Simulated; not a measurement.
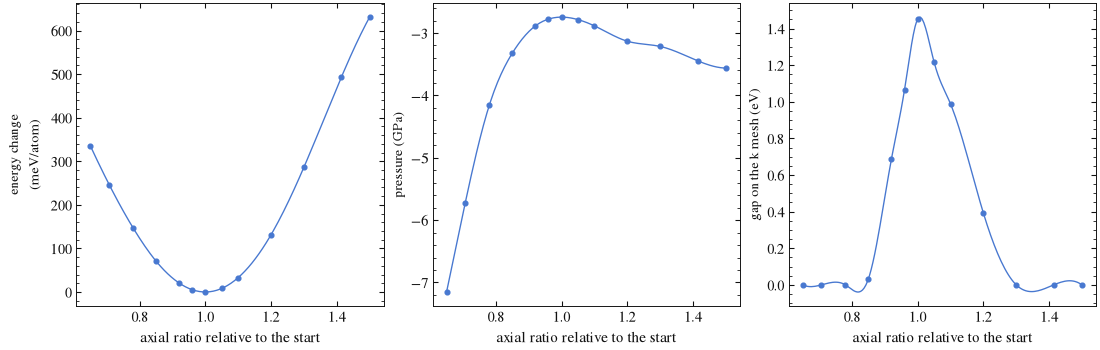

Method: deformation of a crystal at fixed volume, lengths along the axis scaled against those across it, fractional coordinates fixed, by plane-wave density functional theory with PAW datasets, free energies less that of the undisturbed cell, pressure positive in compression; scalar-relativistic. Level: LDA, no spin polarisation.

wave cutoff 420 eV; k mesh 10×10×10; occupations Gaussian; smearing width 0.05 eV; k shift (0, 0, 0) (mesh steps); start as given; path tetragonal; axis direction (0, 0, 1) (Cartesian unit vector).

The given structure:
```xyz
2
Lattice="0.0000 2.7252 2.7252 2.7252 0.0000 2.7252 2.7252 2.7252 0.0000" Properties=species:S:1:pos:R:3 pbc="T T T"
Ga    0.0000    0.0000    0.0000
P     4.0879    4.0879    4.0879
```

Caption: Energy change, pressure and gap on the k mesh against relative axial ratio for GaP, space group F-43m (No. 216).

The energy change is 335 meV/atom at relative axial ratio 0.650 and 631 meV/atom at 1.500; the lowest computed point is at relative axial ratio 1.000 (0 meV/atom), in a single well. The pressure goes from −7.153 GPa at relative axial ratio 0.650 to −3.563 GPa at 1.500, not monotonically, with a high of −2.745 GPa at 1.000. The gap on the k mesh is closed at 6 of the 13 points and is largest, 1.453 eV, at 1.000.

Limits of the calculation: gap closes along the scan on a mesh chosen for the insulator; reference crystal is not relaxed.

Time and hardware: 13 of the runs behind this (LDA single point; inputs of 2 atoms) took 5.6 to 15 s of wall time each (median 9.8 s), on one thread of AMD EPYC (Zen 3). Launch command: `dft run input.yaml --threads 1 --pin off --max-ram 2560MiB --backend cpu --events-out ev --progress --plain --runs-dir out`. The hosts were shared with other jobs. The program was a development build.
